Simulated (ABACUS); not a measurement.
# Run report: CsBr, band-structure run

CsBr (2 atoms in the cell), computed with Kohn-Sham DFT of a periodic cell, LDA, PseudoDojo NC SR 0.4.1 LDA standard, no spin polarisation (ABACUS 3.10.1).

The structure derives from a Materials Project entry. It belongs to a series of runs on one base structure; here: bands on the converged density.

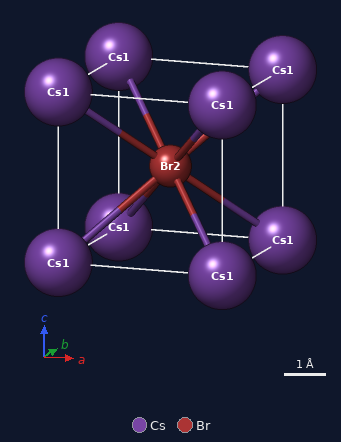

Figure 1. The input geometry (ball-and-stick view of the cell of the calculation, seen slightly off an axis; atoms are numbered from 1 in the order of the input). An atom can appear more than once, as a periodic image.

### Input
```
INPUT_PARAMETERS
suffix              CsBr
calculation         nscf
basis_type          pw
pseudo_dir          ./
symmetry            -1
dft_functional      pz
ecutwfc             49.0
pseudo_rcut         7
nspin               1
nbands              18
ks_solver           dav
smearing_method     fd
smearing_sigma      0.00367493
scf_thr             1e-08
scf_nmax            100
mixing_type         broyden
mixing_beta         0.7
init_chg            file
pw_diag_thr         1e-07
out_band            1
kpar                4
```

### File STRU
```
ATOMIC_SPECIES
Cs 132.9055 Cs.upf
Br 79.9040 Br.upf

LATTICE_CONSTANT
8.1742413144

LATTICE_VECTORS
1.0000000000 0.0000000000 0.0000000000
0.0000000000 1.0000000000 0.0000000000
0.0000000000 0.0000000000 1.0000000000

ATOMIC_POSITIONS
Cartesian

Cs
0.0
1
0.0000000000 0.0000000000 0.0000000000 1 1 1

Br
0.0
1
0.5000000000 0.5000000000 0.5000000000 1 1 1
```

### File KPT
```
K_POINTS
8
Line
0.00000000 0.00000000 0.00000000 10 // G
0.00000000 0.50000000 0.00000000 10 // X
0.50000000 0.50000000 0.00000000 10 // M
0.00000000 0.00000000 0.00000000 10 // G
0.50000000 0.50000000 0.50000000 10 // R
0.00000000 0.50000000 0.00000000 1 // X
0.50000000 0.50000000 0.00000000 10 // M
0.50000000 0.50000000 0.50000000 1 // R
```

Machine: 4 threads of AMD EPYC (Zen 5), 32 GiB of memory available, shared host.

Launched with:
```bash
OMP_NUM_THREADS=1 mpirun -np 4 abacus > log
```

### Log
```
ABACUS v3.10.1

               Atomic-orbital Based Ab-initio Computation at UStc

 ------------------------------------------------------------------------------------

 READING GENERAL INFORMATION
                           global_out_dir = OUT.CsBr/
                           global_in_card = INPUT
                               pseudo_dir = ./
                              orbital_dir =
                                    DSIZE = 4
                                    GSIZE = 1

 READING UNITCELL INFORMATION
                                    ntype = 2
                  lattice constant (Bohr) = 8.17424
              lattice constant (Angstrom) = 4.32562

 READING ATOM TYPE 1
                               atom label = Cs
                      L=0, number of zeta = 1
                      L=1, number of zeta = 1
                      L=2, number of zeta = 1
             number of atom for this type = 1

 READING ATOM TYPE 2
                               atom label = Br
                      L=0, number of zeta = 1
                      L=1, number of zeta = 1
                      L=2, number of zeta = 1
             number of atom for this type = 1

                        TOTAL ATOM NUMBER = 2
CARTESIAN COORDINATES ( UNIT =       8.174241314400 Bohr ).
    atom                   x                   y                   z     mag                  vx                  vy                  vz
tauc_Cs1            0.0000000000        0.0000000000        0.0000000000  0.0000        0.0000000000        0.0000000000        0.0000000000
tauc_Br1            0.5000000000        0.5000000000        0.5000000000  0.0000        0.0000000000        0.0000000000        0.0000000000

                          Volume (Bohr^3) = 546.188
                             Volume (A^3) = 80.9367

 Lattice vectors: (Cartesian coordinate: in unit of a_0)
                   +1                  +0                  +0
                   +0                  +1                  +0
                   +0                  +0                  +1
 Reciprocal vectors: (Cartesian coordinate: in unit of 2 pi/a_0)
                   +1                  -0                  +0
                   -0                  +1                  -0
                   +0                  -0                  +1
 The esolver type has been set to : ksdft_pw

                PAO radial cut off (Bohr) = 7

 Read in pseudopotential file is Cs.upf
                     pseudopotential type = NC
          exchange-correlation functional = SLA PW NOGXNOGC
                 nonlocal core correction = 1
                        valence electrons = 9
                                     lmax = 3
                           number of zeta = 3
                     number of projectors = 8
                           L of projector = 0
                           L of projector = 0
                           L of projector = 1
                           L of projector = 1
                           L of projector = 2
                           L of projector = 2
                           L of projector = 3
                           L of projector = 3
 XC functional updated to : pz
          exchange-correlation functional = PZ
                PAO radial cut off (Bohr) = 7

 Read in pseudopotential file is Br.upf
                     pseudopotential type = NC
          exchange-correlation functional = SLAPWNOGXNOGC
                 nonlocal core correction = 1
                        valence electrons = 7
                                     lmax = 2
                           number of zeta = 2
                     number of projectors = 6
                           L of projector = 0
                           L of projector = 0
                           L of projector = 1
                           L of projector = 1
                           L of projector = 2
                           L of projector = 2
 XC functional updated to : pz
          exchange-correlation functional = PZ
     initial pseudo atomic orbital number = 9

 SETUP THE ELECTRONS NUMBER
            electron number of element Cs = 9
      total electron number of element Cs = 9
            electron number of element Br = 7
      total electron number of element Br = 7
            AUTOSET number of electrons:  = 16
                           occupied bands = 8
                                   NBANDS = 18
                                   NLOCAL = 18

%%%%%%%%%%%%%%%%%%%%%%%%%%%%%%%%%%%%%%%%%%%%%%%%%%%%%%%%%%%%%%%%%%%%%%%%%%%%%%%%%%%%%%%%%%%%%%%%%%%%%%%%%%
 Warning: the number of valence electrons in pseudopotential > 1 for Cs: [Xe] 6s1
 Pseudopotentials with additional electrons can yield (more) accurate outcomes, but may be less efficient.
 If you're confident that your chosen pseudopotential is appropriate, you can safely ignore this warning.
%%%%%%%%%%%%%%%%%%%%%%%%%%%%%%%%%%%%%%%%%%%%%%%%%%%%%%%%%%%%%%%%%%%%%%%%%%%%%%%%%%%%%%%%%%%%%%%%%%%%%%%%%%

 SETUP THE PLANE WAVE BASIS
 energy cutoff for charge/potential (unit:Ry) = 196
            fft grid for charge/potential = [ 40, 40, 40 ]
                        fft grid division = [ 1, 1, 1 ]
        big fft grid for charge/potential = [ 40, 40, 40 ]
                                     nbxx = 64000
                                     nrxx = 64000

 SETUP PLANE WAVES FOR CHARGE/POTENTIAL
                    number of plane waves = 25341
                         number of sticks = 1041

 PARALLEL PW FOR CHARGE/POTENTIAL
     PROC   COLUMNS(POT)             PW
        1           1041          25341
 --------------- sum -------------------
        1           1041          25341
                            number of |g| = 279
                                  max |g| = 331
                                  min |g| = 0

----------- Double Check Mixing Parameters Begin ------------
mixing_type: broyden
mixing_beta: 0.7
mixing_gg0: 1
mixing_gg0_min: 0.1
mixing_ndim: 8
----------- Double Check Mixing Parameters End ------------

 SETUP K-POINTS
                                    nspin = 1
                                   nkstot = 62
K-POINTS DIRECT COORDINATES
 KPOINTS    DIRECT_X    DIRECT_Y    DIRECT_Z  WEIGHT
       1  0.00000000  0.00000000  0.00000000  1.0000
       2  0.00000000  0.05000000  0.00000000  1.0000
       3  0.00000000  0.10000000  0.00000000  1.0000
       4  0.00000000  0.15000000  0.00000000  1.0000
       5  0.00000000  0.20000000  0.00000000  1.0000
       6  0.00000000  0.25000000  0.00000000  1.0000
       7  0.00000000  0.30000000  0.00000000  1.0000
       8  0.00000000  0.35000000  0.00000000  1.0000
       9  0.00000000  0.40000000  0.00000000  1.0000
      10  0.00000000  0.45000000  0.00000000  1.0000
      11  0.00000000  0.50000000  0.00000000  1.0000
      12  0.05000000  0.50000000  0.00000000  1.0000
      13  0.10000000  0.50000000  0.00000000  1.0000
      14  0.15000000  0.50000000  0.00000000  1.0000
      15  0.20000000  0.50000000  0.00000000  1.0000
      16  0.25000000  0.50000000  0.00000000  1.0000
      17  0.30000000  0.50000000  0.00000000  1.0000
      18  0.35000000  0.50000000  0.00000000  1.0000
      19  0.40000000  0.50000000  0.00000000  1.0000
      20  0.45000000  0.50000000  0.00000000  1.0000
      21  0.50000000  0.50000000  0.00000000  1.0000
      22  0.45000000  0.45000000  0.00000000  1.0000
      23  0.40000000  0.40000000  0.00000000  1.0000
      24  0.35000000  0.35000000  0.00000000  1.0000
      25  0.30000000  0.30000000  0.00000000  1.0000
      26  0.25000000  0.25000000  0.00000000  1.0000
      27  0.20000000  0.20000000  0.00000000  1.0000
      28  0.15000000  0.15000000  0.00000000  1.0000
      29  0.10000000  0.10000000  0.00000000  1.0000
      30  0.05000000  0.05000000  0.00000000  1.0000
[... 32 further k points ...]

           k-point number in this process = 16
       minimum distributed K point number = 15

[... K-POINTS CARTESIAN COORDINATES: 16 rows ...]

[... K-POINTS DIRECT COORDINATES: 16 rows ...]

 SETUP PLANE WAVES FOR WAVE FUNCTIONS
     energy cutoff for wavefunc (unit:Ry) = 49
              fft grid for wave functions = [ 40, 40, 40 ]
                    number of plane waves = 3791
                         number of sticks = 293

 PARALLEL PW FOR WAVE FUNCTIONS
     PROC   COLUMNS(POT)             PW
        1            293           3791
 --------------- sum -------------------
        1            293           3791

 SETUP NONLOCAL PSEUDOPOTENTIALS IN PLANE WAVE BASIS
 Cs non-local projectors:
 projector 1 L=0
 projector 2 L=0
 projector 3 L=1
 projector 4 L=1
 projector 5 L=2
 projector 6 L=2
 projector 7 L=3
 projector 8 L=3
 Br non-local projectors:
 projector 1 L=0
 projector 2 L=0
 projector 3 L=1
 projector 4 L=1
 projector 5 L=2
 projector 6 L=2
      TOTAL NUMBER OF NONLOCAL PROJECTORS = 50

 Init Non-Local PseudoPotential table :
 Init Non-Local-Pseudopotential done.

                                     npwx = 3184

 Make real space PAO into reciprocal space.
       max mesh points in Pseudopotential = 701
     dq(describe PAO in reciprocal space) = 0.01
                                    max q = 844

 number of pseudo atomic orbitals for Cs is 3
WARNING: norm of atomic wavefunction # 2 of atomic type Cs is 0.999958, renormalized
WARNING: norm of atomic wavefunction # 3 of atomic type Cs is 0.887729, renormalized

 number of pseudo atomic orbitals for Br is 2
WARNING: norm of atomic wavefunction # 1 of atomic type Br is 0.999998, renormalized
WARNING: norm of atomic wavefunction # 2 of atomic type Br is 0.999802, renormalized

 -------------------------------------------
 NONSELF-CONSISTENT
 -------------------------------------------
                                 init_chg = file
 try to read charge from file
 Read in the charge density: OUT.CsBr//CsBr-CHARGE-DENSITY.restart

 PW ALGORITHM --------------- ION=   1  ELEC=   1--------------------------------
 k(1/62) Iter steps (avg)=31 threshold=1e-07
 k(2/62) Iter steps (avg)=41 threshold=1e-07
 k(3/62) Iter steps (avg)=41 threshold=1e-07
 k(4/62) Iter steps (avg)=31 threshold=1e-07
 k(5/62) Iter steps (avg)=23 threshold=1e-07
 k(6/62) Iter steps (avg)=20 threshold=1e-07
 k(7/62) Iter steps (avg)=19 threshold=1e-07
 k(8/62) Iter steps (avg)=19 threshold=1e-07
 k(9/62) Iter steps (avg)=19 threshold=1e-07
 k(10/62) Iter steps (avg)=20 threshold=1e-07
 k(11/62) Iter steps (avg)=22 threshold=1e-07
 k(12/62) Iter steps (avg)=20 threshold=1e-07
 k(13/62) Iter steps (avg)=20 threshold=1e-07
 k(14/62) Iter steps (avg)=24 threshold=1e-07
 k(15/62) Iter steps (avg)=28 threshold=1e-07
 k(16/62) Iter steps (avg)=54 threshold=1e-07
[... levels at 16 k points of this process ...]

 Density error is 0.00000000000
                          Error Threshold = 1.00000000000e-07
----------------------------------------------------------
     Energy           Rydberg                 eV
----------------------------------------------------------
 E_KohnSham     -78.7031983481       -1070.8119483587
 E_KS(sigma->0) -78.7031983481       -1070.8119483587
 E_Harris       -78.7031983481       -1070.8119483587
 E_band         -4.7832429908        -65.0793595931
 E_one_elec     -6.1264775817        -83.3550037805
 E_Hartree      9.0272251072         122.8216985866
 E_xc           -24.1193932654       -328.1611807117
 E_Ewald        -57.4845526083       -782.1174624531
 E_entropy(-TS) -0.0000000000        -0.0000000000
 E_descf        0.0000000000         0.0000000000
 E_exx          0.0000000000         0.0000000000
 E_Fermi        0.2946243625         4.0085700995
----------------------------------------------------------

 charge density convergence is achieved
 final etot is -1070.8119484 eV
 EFERMI = 4.0085700995 eV

 STATE ENERGY(eV) AND OCCUPATIONS    NSPIN == 1
 1/16 kpoint (Cartesian) = 0.0000 0.0000 0.0000 (3119 pws)
       1       -17.2165      0.0322581
       2       -9.79959      0.0322581
       3       -3.74745      0.0322581
       4       -3.74745      0.0322581
       5       -3.74745      0.0322581
       6        2.59504      0.0322581
       7        2.59504      0.0322581
       8        2.59504      0.0322581
       9        6.62739    5.77897e-25
      10        7.32237    5.31281e-31
      11        7.32237    5.31281e-31
      12        11.5934    4.24073e-68
      13        11.5934    4.24073e-68
      14        11.5934    4.24073e-68
      15        14.5133        0.00000
      16        14.5133        0.00000
      17        15.3678        0.00000
      18        15.3678        0.00000

 2/16 kpoint (Cartesian) = 0.0000 0.050000 0.0000 (3155 pws)
       1       -17.2153      0.0322581
       2       -9.79977      0.0322581
       3       -3.75822      0.0322581
       4       -3.74503      0.0322581
       5       -3.74503      0.0322581
       6        2.54911      0.0322581
       7        2.59047      0.0322581
       8        2.59047      0.0322581
       9        6.69446    1.51113e-25
      10        7.33823    3.86872e-31
      11        7.37883    1.71765e-31
      12        11.5709    6.64839e-68
      13        11.5709    6.64838e-68
      14        11.6061    3.29067e-68
      15        14.1762        0.00000
      16        14.5466        0.00000
      17        15.4186        0.00000
      18        15.4186        0.00000

 3/16 kpoint (Cartesian) = 0.0000 0.10000 0.0000 (3155 pws)
       1       -17.2119      0.0322581
       2       -9.80031      0.0322581
       3       -3.78911      0.0322581
       4       -3.73799      0.0322581
       5       -3.73799      0.0322581
       6        2.42256      0.0322581
       7        2.57718      0.0322581
       8        2.57718      0.0322581
       9        6.88510    3.33712e-27
      10        7.38550    1.50308e-31
      11        7.54402    6.31155e-33
      12        11.5115    2.18165e-67
      13        11.5115    2.18165e-67
      14        11.6438    1.54879e-68
      15        13.6228    1.00136e-85
      16        14.6413        0.00000
      17        15.4008        0.00000
      18        15.4008        0.00000

 4/16 kpoint (Cartesian) = 0.0000 0.15000 0.0000 (3158 pws)
       1       -17.2065      0.0322581
       2       -9.80123      0.0322581
       3       -3.83608      0.0322581
       4       -3.72696      0.0322581
       5       -3.72696      0.0322581
       6        2.24191      0.0322581
       7        2.55628      0.0322581
       8        2.55628      0.0322581
       9        7.17449    1.02278e-29
      10        7.46316    3.18002e-32
      11        7.80568    3.36800e-35
      12        11.4340    1.02800e-66
      13        11.4340    1.02800e-66
      14        11.7052    4.53865e-69
      15        13.0595    7.81351e-81
      16        14.7641        0.00000
      17        15.0440        0.00000
      18        15.0440        0.00000

 5/16 kpoint (Cartesian) = 0.0000 0.20000 0.0000 (3150 pws)
       1       -17.1997      0.0322581
       2       -9.80252      0.0322581
       3       -3.89340      0.0322581
       4       -3.71296      0.0322581
       5       -3.71296      0.0322581
       6        2.03623      0.0322581
       7        2.52961      0.0322581
       8        2.52961      0.0322581
       9        7.53477    7.59328e-33
      10        7.56927    3.80905e-33
      11        8.14474    3.82186e-38
      12        11.3584    4.66678e-66
      13        11.3584    4.66678e-66
      14        11.7878    8.68912e-70
      15        12.5200    3.79537e-76
      16        14.6250        0.00000
      17        14.6250        0.00000
      18        14.7629        0.00000

 6/16 kpoint (Cartesian) = 0.0000 0.25000 0.0000 (3142 pws)
       1       -17.1921      0.0322581
       2       -9.80413      0.0322581
       3       -3.95461      0.0322581
       4       -3.69730      0.0322581
       5       -3.69730      0.0322581
       6        1.82982      0.0322581
       7        2.49962      0.0322581
       8        2.49962      0.0322581
       9        7.70040    2.76573e-34
      10        7.93946    2.31911e-36
      11        8.53706    1.49508e-41
      12        11.2994    1.51703e-65
      13        11.2994    1.51703e-65
      14        11.8878    1.17651e-70
      15        12.0157    9.11527e-72
      16        14.2163        0.00000
      17        14.2163        0.00000
      18        14.5260        0.00000

[... levels at 10 further k points ...]

 --------------------------------------------
 !FINAL_ETOT_IS -1070.811948358684 eV
 --------------------------------------------

 Output bands in file: OUT.CsBr/BANDS_1.dat
```

### Standard output
```
ABACUS
v3.10.1

               Atomic-orbital Based Ab-initio Computation at UStc

 dft_functional readin is: pz
 dft_functional in pseudopot file is: SLA PW NOGXNOGC
 Please make sure this is what you need
 dft_functional readin is: pz
 dft_functional in pseudopot file is: SLAPWNOGXNOGC
 Please make sure this is what you need

%%%%%%%%%%%%%%%%%%%%%%%%%%%%%%%%%%%%%%%%%%%%%%%%%%%%%%%%%%%%%%%%%%%%%%%%%%%%%%%%%%%%%%%%%%%%%%%%%%%%%%%%%
 Warning: the number of valence electrons in pseudopotential > 1 for Cs: [Xe] 6s1
 Pseudopotentials with additional electrons can yield (more) accurate outcomes, but may be less efficient.
 If you're confident that your chosen pseudopotential is appropriate, you can safely ignore this warning.
%%%%%%%%%%%%%%%%%%%%%%%%%%%%%%%%%%%%%%%%%%%%%%%%%%%%%%%%%%%%%%%%%%%%%%%%%%%%%%%%%%%%%%%%%%%%%%%%%%%%%%%%%

 UNIFORM GRID DIM        : 40 * 40 * 40
 UNIFORM GRID DIM(BIG)   : 40 * 40 * 40
 ---------------------------------------------------------
 ---------------------------------------------------------
 SPIN    KPOINTS         PROCESSORS  THREADS
 1       62              4           4
 ---------------------------------------------------------
 Use plane wave basis
 ---------------------------------------------------------
 ELEMENT NATOM       XC
 Cs      1
 Br      1
 ---------------------------------------------------------
 Initial plane wave basis and FFT box
 ---------------------------------------------------------
 -------------------------------------------
 NONSELF-CONSISTENT :
 -------------------------------------------
 START CHARGE      : file
 ITER       ETOT/eV          EDIFF/eV         DRHO     TIME/s
 DA1     -1.07081195e+03   0.00000000e+00   0.0000e+00   3.42
```

### Key numbers

```tsv
quantity	value
outcome	converged
space group (tolerance 0.01 Å)	Pm-3m (221)
electrons treated	16
Fermi energy	4.009 eV
gap on the band path	4.03 eV
wall time	3.7 s (CPU time 15 s)
peak memory	0.36 GiB
```
